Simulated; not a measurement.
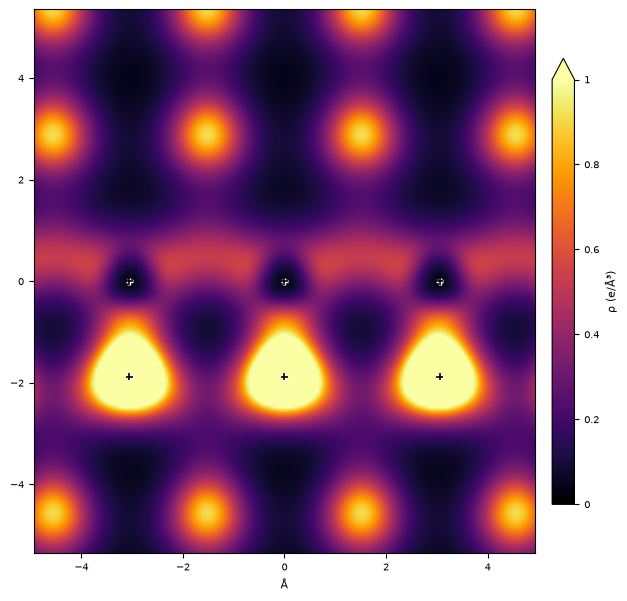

The valence electron density on a plane through atoms (crosses mark nuclei in the plane).

Theory: DFT LDA, scalar-relativistic, plane waves, PAW.

Candidates:
A. ZnWO$_{4}$, a = 4.69 Å, b = 5.72 Å, c = 4.93 Å, α = 90.00°, β = 90.63°, γ = 90.00°. Space group P2/c; computed pressure about −7 GPa in this cell.
B. SiC, a = 3.06 Å, b = 3.06 Å, c = 10.01 Å, α = 90.00°, β = 90.00°, γ = 120.00°. Space group P6₃mc; a cell that goes back to a database of computed crystals (as listed there, or changed since), not necessarily the ambient phase.
C. AlGaN$_{2}$, a = 3.12 Å, b = 3.12 Å, c = 20.18 Å, α = 90.00°, β = 90.00°, γ = 120.00°. Space group P3m1; a generated structure, not necessarily the stable one.

Question: Which candidate gave the map?

Answer: Candidate B: SiC on the (100) plane of the conventional cell, which holds Si and C. Si–C (1.88 Å): ρ at the midpoint is about 0.88 e/Å³.

Run times: 3 timed runs behind this (inputs of 8 to 16 atoms) took 3.5 to 23 s of wall time each, on 8 to 16 threads of Intel Xeon Platinum 8375C (Ice Lake) or Intel Xeon Platinum 8488C (Sapphire Rapids). The hosts were shared, and the program was a development build.
